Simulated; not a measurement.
**A series of single points on Ta**

System: Ta (C222₁, 8 atoms in the cell).
Method: DFT PBEsol, scalar-relativistic, plane waves, PAW, no spin polarisation.

The 8 runs differ only in the geometry, by a strain of the cell at fixed fractional positions. Against run 4, the strain is εxx = −0.99 η and εyy = η. The structure derives from a Materials Project entry.

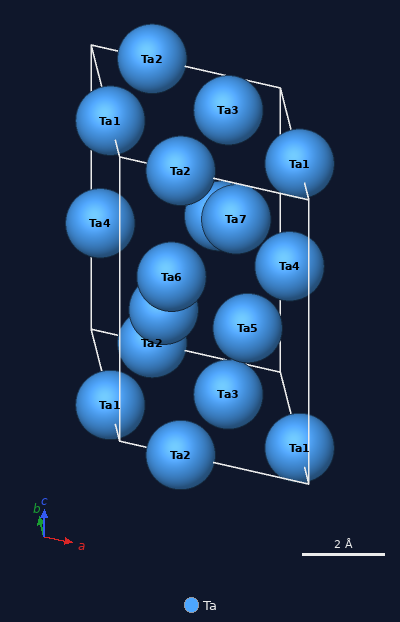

Figure 1. The structure of run 4 (spheres-only view of the cell of the calculation, seen at an oblique angle; atoms are numbered from 1 in the order of the input). An atom can appear more than once, as a periodic image.

## Input of run 4
```yaml
crystal:
  lattice:
    - [4.9953063318, 0.0, 0.0]
    - [-2.4976531659, 4.2830167882, 0.0]
    - [0.0, 0.0, 8.3683696052]
  atoms:
    - { symbol: Ta, position: [0.0, 0.3231711699, 0.0] }
    - { symbol: Ta, position: [0.3231711699, 0.0, 0.0] }
    - { symbol: Ta, position: [0.6768288301, 0.6768288301, 0.0] }
    - { symbol: Ta, position: [0.0, 0.6768288301, 0.5] }
    - { symbol: Ta, position: [0.6768288301, 0.0, 0.5] }
    - { symbol: Ta, position: [0.3231711699, 0.3231711699, 0.5] }
    - { symbol: Ta, position: [0.6666666667, 0.3333333333, 0.75] }
    - { symbol: Ta, position: [0.3333333333, 0.6666666667, 0.25] }
basis:
  ecutwfc: 420
kpoints:
  mp_grid: { grid: [12, 12, 6] }
hamiltonian:
  xc: pbesol
scf:
  occupations: { method: gaussian, width: 0.15 }
output:
  forces: true
  stress: true
  eigenvalues: true
```

Command:
```bash
dft run input.yaml --threads 2 --pin off --max-ram 5120MiB --backend cpu --events-out ev --progress --plain --runs-dir out
```

Run 6 differs from it as follows:
```diff
-    - [4.9953063318, 0.0, 0.0]
-    - [-2.4976531659, 4.2830167882, 0.0]
+    - [4.9207495209, 0.0, 0.0]
+    - [-2.4603747605, 4.3475848804, 0.0]
```

## Results, with one run withheld

| run | strain parameter η (%) | free energy per atom, from the lowest run given (meV) | pressure (GPa) |
| --- | --- | --- | --- |
| 1 | −1.5075 | 2.17 | 0.09 |
| 2 | −1.0050 | 1.18 | 0.07 |
| 3 | −0.5025 | 0.45 | 0.05 |
| 4 | 0.0000 | 0.00 | 0.04 |
| 5 | 1.0050 | 0.00 | 0.04 |
| 6 | 1.5075 | ? | ? |
| 7 | 2.0101 | 1.16 | 0.07 |
| 8 | 2.5126 | 2.08 | 0.09 |

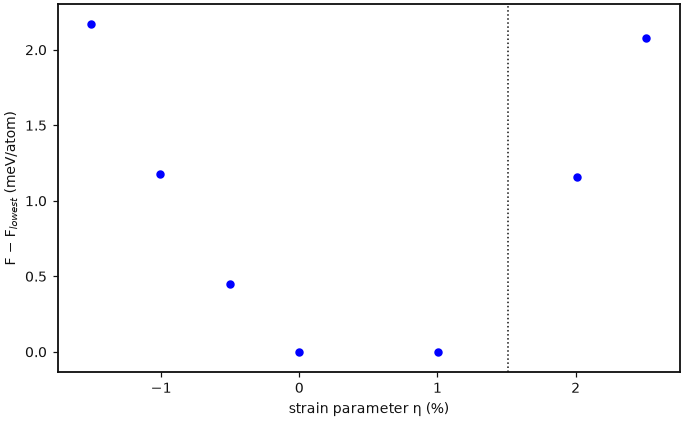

Figure 2. Free energy per atom of the runs given; the dotted line marks run 6.

Fit the runs given and predict run 6.

A cubic polynomial in the coordinate, fitted to the 7 runs given, misses them by at most 0.03 meV per atom. With x = η − 0.3590, it reads F = −0.11641 − 0.15752 x + 0.56344 x² − 0.0062687 x³ (meV per atom). At run 6 it gives 0.44 meV per atom, and the run itself gives 0.45. The fit has its minimum at η = 0.4991 %.

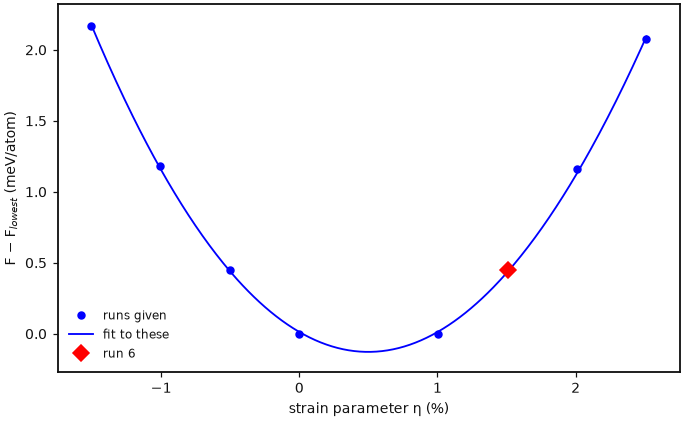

Figure 3. The fit and the withheld run.

## Output, shortened to warnings, some set-up lines, iterations and results (run 6)
```
Basis set: ecut = 420 eV, 3505 PW (Γ), exchange–correlation on 72×72×120 points (8 copies of the dense FFT grid, shifted against one another)
Symmetry: 4 space group operations
k-points: 172 of 864 (time reversal used)
Initial density: superposition of atomic densities (neutral atoms: chi_scale 0, normalization atom), corrected by the library's trained network
[...]
SCF iter   1: F=—  HF=-78440.828289 eV  |F-HF|=—  |Δ(HF+E_count)|=         —  Δρ=6.31e-3  dr2=1.12e-1  ethr=1.77e-3  ⟨swp⟩=6.5  Hψ=43941  notcnv=0
SCF iter   2: F=—  HF=-78440.812137 eV  |F-HF|=—  |Δ(HF+E_count)|=   1.62e-2  Δρ=3.58e-3  dr2=3.63e-2  ethr=1.07e-4  ⟨swp⟩=1.3  Hψ=12631  notcnv=0  defer=1
SCF iter   3: F=—  HF=-78440.803103 eV  |F-HF|=—  |Δ(HF+E_count)|=   9.03e-3  Δρ=6.26e-4  dr2=1.29e-3  ethr=3.49e-5  ⟨swp⟩=2.0  Hψ=13776  notcnv=0  defer=1
SCF iter   4: F=—  HF=-78440.802840 eV  |F-HF|=—  |Δ(HF+E_count)|=   2.62e-4  Δρ=2.65e-4  dr2=2.70e-4  ethr=1.24e-6  ⟨swp⟩=2.0  Hψ=13238  notcnv=0  defer=1
SCF iter   5: F=—  HF=-78440.802773 eV  |F-HF|=—  |Δ(HF+E_count)|=   6.77e-5  Δρ=6.65e-5  dr2=1.05e-5  ethr=2.60e-7  ⟨swp⟩=2.0  Hψ=13354  notcnv=0  defer=1
SCF iter   6: F=—  HF=-78440.802624 eV  |F-HF|=—  |Δ(HF+E_count)|=   1.49e-4  Δρ=1.29e-5  dr2=2.83e-7  ethr=1.01e-8  ⟨swp⟩=2.0  Hψ=13754  notcnv=0  defer=2
SCF iter   7: F=-78440.802624 eV  HF=-78440.802624 eV  |F-HF|=2.91e-11  |Δ(HF+E_count)|=   1.05e-7  Δρ=2.69e-6  dr2=1.73e-8  ethr=9.62e-11  ⟨swp⟩=11.6  Hψ=43293  notcnv=0
SCF 1 converged in 7 iterations: F = -78440.802624 eV  dr2 = 1.73e-8
SCF converged after 7 iterations
Free energy (F): -78440.802624 eV
Harris-Foulkes:  -78440.802624 eV  (|F-HF|=2.91e-11)
Internal energy: -78440.693800 eV  (E = F + TS)
E sigma→0 (E₀):  -78440.748212 eV
Entropy (-TS):   -0.108824 eV (-13.603 meV/atom)
Fermi energy:    14.383359 eV
--- Per-component energies (eV) ---
  E_band       = -1300.083802
  E_kinetic    = 2923.223018
  E_local      = -6632.190482  (includes V_loc(G=0)·N_el)
  E_nonlocal   = 149.185442
  E_hartree    = 2399.716137
  E_xc         = -1726.904680
  E_vxc        = -1618.921218  (∫ρ·V_xc dr)
  E_paw        = -66181.065114  (= ΣΔE_a)
  E_vpaw       = -920.814294  (= ΣTr[D̂ρ^β])
  E_aug_tail   = 0.001161  (compensation charges beyond the density's cutoff)
  E_ewald      = -9374.368454
  E_core_change = 1.709172  (= ΣΔE_core)
  E_smearing   = -0.108824  (= −TS)
  E_closure    = 0.000000  (closes the sum)
  Σ components = -78440.802624   (vs F -78440.802624, Δ=0.00e0)
--- Forces (eV/Å), atoms counted from 1 ---
  atom   1  Ta     0.03988231     0.00521644     0.03695517
  atom   2  Ta     0.04090936     0.00000000    -0.00000000
  atom   3  Ta     0.03988231    -0.00521644    -0.03695517
  atom   4  Ta    -0.03988231    -0.00521644     0.03695517
  atom   5  Ta    -0.04090936    -0.00000000     0.00000000
  atom   6  Ta    -0.03988231     0.00521644    -0.03695517
  atom   7  Ta    -0.00000000     0.03312121     0.00000000
  atom   8  Ta     0.00000000    -0.03312121     0.00000000
  max |Σ_I F_I| component: 4.84e-17 eV/Å
--- Stress (GPa, compression-positive) ---
        0.465901       0.000000      -0.000000
        0.000000      -0.369977       0.000000
       -0.000000      -0.000000       0.062418
  P = ⅓ Tr σ = 0.0528 GPa (0.528 kbar)
```

Notes: Spin–orbit coupling is left out, which matters for Ta.

Time and hardware: 8 timed runs behind this (PBEsol single point; inputs of 8 atoms) took 23 to 24 s of wall time each (median 24 s), on 2 threads of AMD EPYC 9R45 (Zen 5). The hosts were shared with other jobs. The program was a development build.
